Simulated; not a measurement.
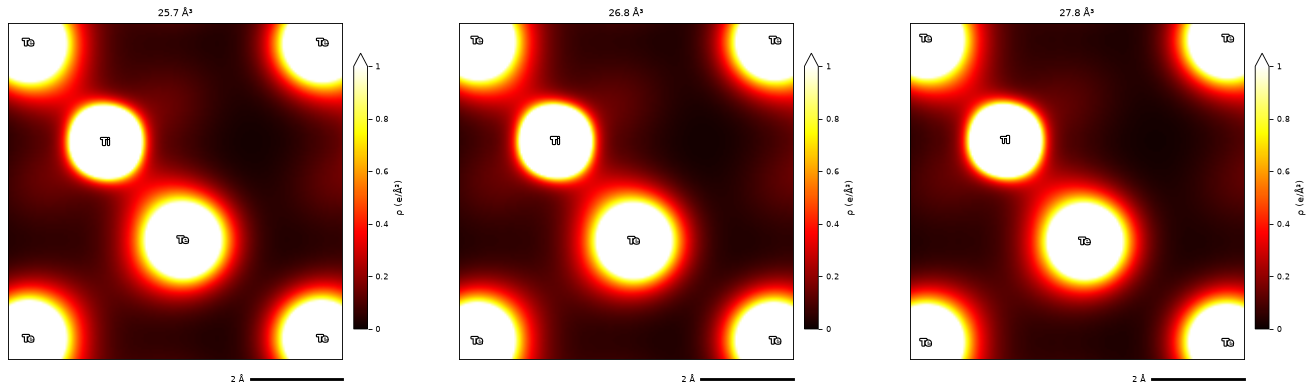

TiTe2. The valence electron density of cells scaled evenly to different volumes (given per atom above each panel), on the (110) plane of each (indices in the axes of the cell below), at one length scale and on one colour scale.

The calculation used Kohn-Sham DFT of a periodic cell, PBE, built-in PAW accurate.

In a PAW calculation such maps are meaningful between the atoms, not at the nuclei.

The largest cell:

```
Te Ti
1.0
     3.82670    0.00000    0.00000
    -1.91335    3.31402    0.00000
     0.00000    0.00000    6.58351
Te Ti
2 1
Direct
  0.33333 0.66667 0.73720
  0.66667 0.33333 0.26280
  0.00000 0.00000 0.00000
```

| volume (Å³/atom) | Ti–Te contact in the plane (Å) | ρ at its midpoint (e/Å³) | pressure (GPa) | 
| --- | --- | --- | --- |
| 25.69 | 2.732 | 0.376 | 3.8 | 
| 26.76 | 2.770 | 0.359 | 0.9 | 
| 27.30 | 2.788 | ? | ? | 
| 27.83 | 2.806 | 0.342 | −1.5 | 

### What values belong in the row with question marks?

Over the known rows ln ρ falls by 1.28 per Å of Ti–Te distance (a least-squares line), which gives 0.350 e/Å³ at 2.788 Å; the calculation gives 0.350 e/Å³. For the pressure, a straight line in volume between the neighbouring rows gives −0.3 GPa; the calculation gives −0.3.

Run times: 4 timed runs behind this (PBE single point; inputs of 3 atoms) needed 6.8 to 8.1 s of wall time each, on 2 threads of Arm Neoverse V2. Launch command: `dft run input.yaml --threads 2 --pin off --max-ram 5120MiB --backend cpu --events-out ev --progress --plain --runs-dir out`. The hosts were shared with other jobs. The program was a development build.
